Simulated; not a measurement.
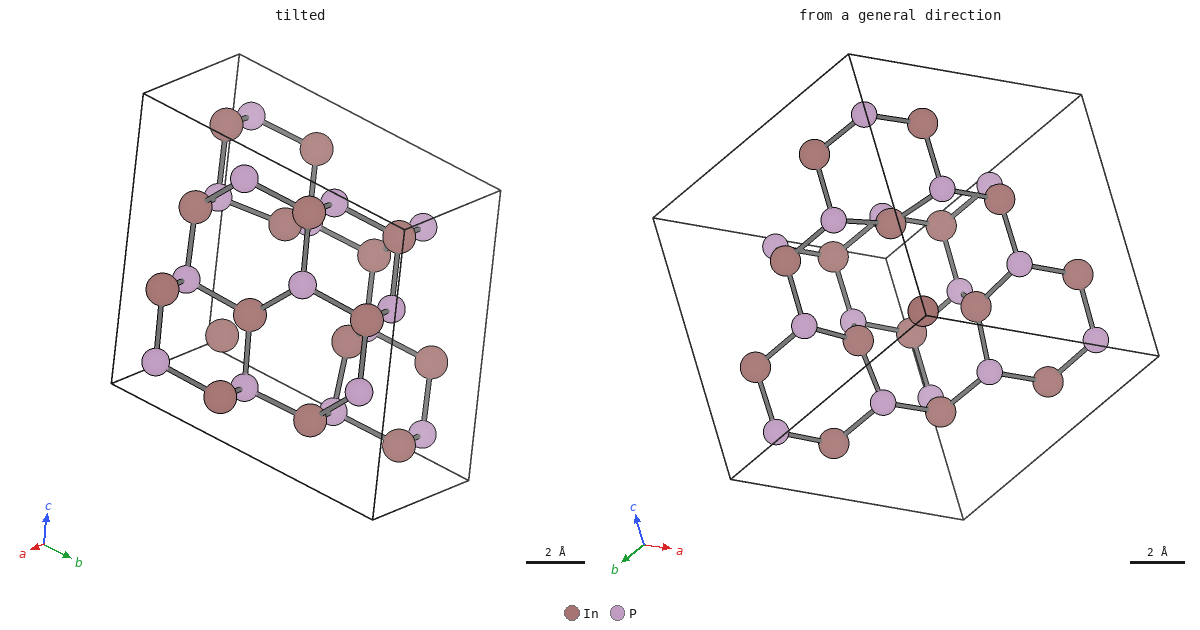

Crystal structure, ball-and-stick style, seen slightly off an axis and from a general direction. Atoms at the boundary of the supercell (the box) are drawn once for each face, edge or corner they touch. The host is InP, in a cell of 32 sites, and the cell carries a charge of +2.

How does this supercell depart from the perfect host?

A phosphorus vacancy. Around the empty site lie four In at about 2.8 Å.

Calculation details: DFT PBE, scalar-relativistic, plane waves, PAW; plane-wave cutoff 420 eV, the zone sampled with 2×2×2 points, Gaussian smearing of 0.02 eV, collinear spins.

Does the defect leave unpaired spin?

Yes, a net moment of 0.5 μB per cell in this solution, though bands are partly filled on the k-mesh, so it needn't be a moment of the defect.

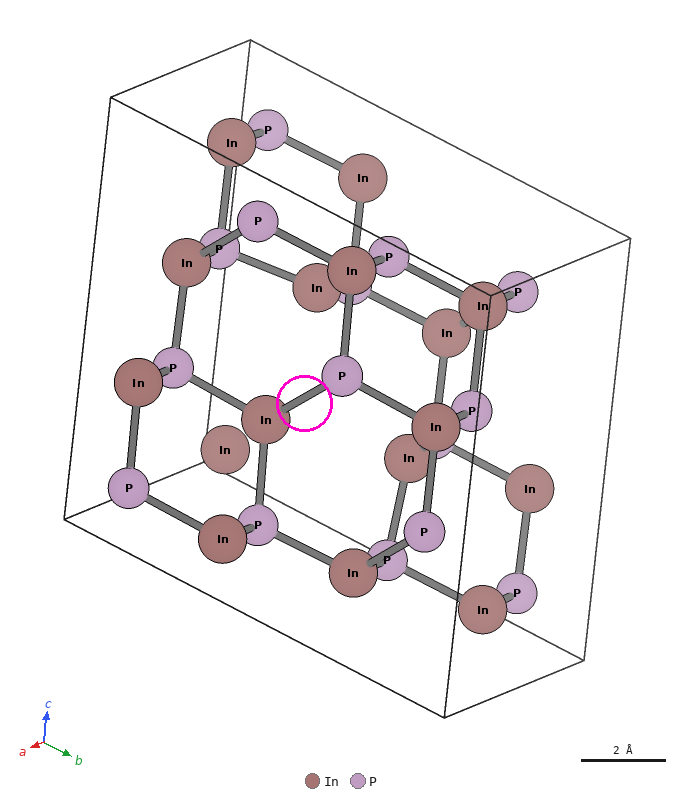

The same cell with a ring at the defect's site.

The atoms were relaxed in the host's cell with DFT PBE, scalar-relativistic, plane waves, PAW.

Cost: a run of the PBE relaxation behind this (31 atoms in its input) took 92 s of wall time on 4 threads of Arm Neoverse V1, with a peak memory of 2.8 GiB. The machine was shared with other jobs. The program was a development build.
